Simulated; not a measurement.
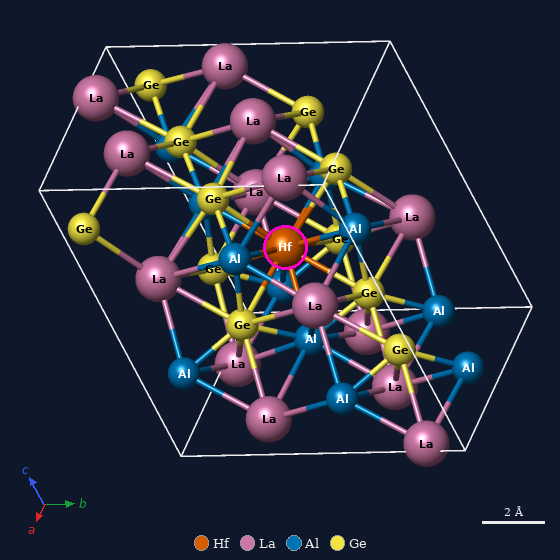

The figure gives a ball-and-stick picture of the atoms, viewed from a general direction. Thin lines show the supercell, with boundary atoms drawn in all their periodic places. The host is LaAlGe, in a cell of 30 sites, and the cell is neutral. A ring marks the defect's site.

### What defect is present?

Hafnium on a lanthanum site (a substitutional impurity). It is bonded to six Al and six Ge (about 3.2 Å to Al, 3.2 to 3.3 Å to Ge).

The atoms were relaxed in the host's cell with the program, DFT PBEsol, scalar-relativistic, plane waves, PAW.

Timing: the PBEsol relaxation behind this (30 atoms in its input) took 4.8 min of wall time on 8 threads of Arm Neoverse V2, with a peak memory of 5.1 GiB. The machine was shared with other jobs. The program was a development build.
